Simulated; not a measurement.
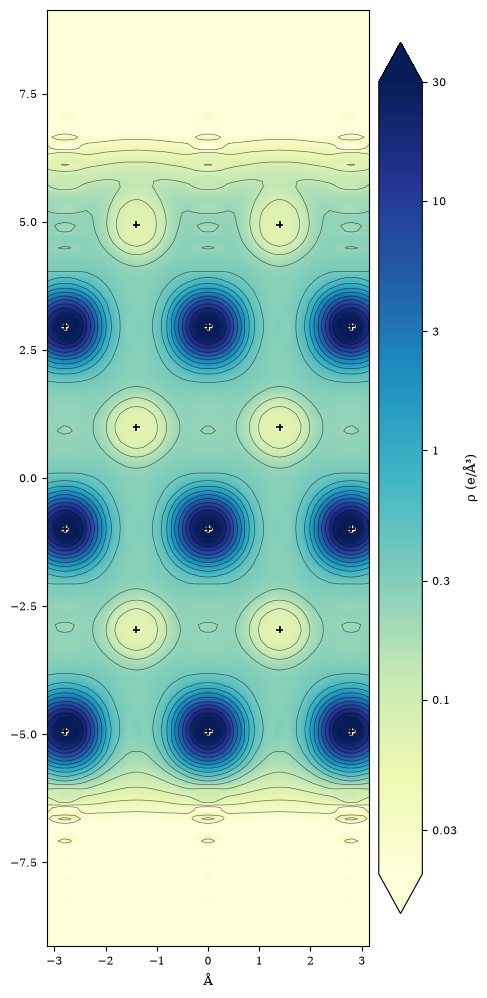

The valence electron density on a plane through atoms (crosses mark nuclei in the plane).

All numbers below come from an electronic-structure code, DFT LDA, scalar-relativistic, plane waves, PAW.

Candidates:
A. Si, a = 5.40 Å, b = 5.40 Å, c = 5.40 Å, α = 90.00°, β = 90.00°, γ = 90.00°. Space group Fd-3m; a cell that goes back to a database of computed crystals (as listed there, or changed since), not necessarily the ambient phase.
B. AlCo (slab), a = 2.79 Å, b = 3.95 Å, c = 24.88 Å, α = 90.00°, β = 90.00°, γ = 90.00°. Not relaxed (largest force 0.8 eV/Å); computed without spin polarisation.

Q: Which system is this?

A: Candidate B: AlCo on the (010) plane of the calculation cell, a cut from vacuum to vacuum, which holds Co and Al. Al–Co (2.42 Å): ρ at the midpoint is about 0.35 e/Å³.

Time and hardware: of two timed runs behind this, the shorter took 0.52 s of wall time and the longer 64 s, on 4 to 8 threads of AMD EPYC 9R45 (Zen 5) or Intel Xeon at 2.5 GHz (Skylake/Cascade Lake). Shared hosts; development build.
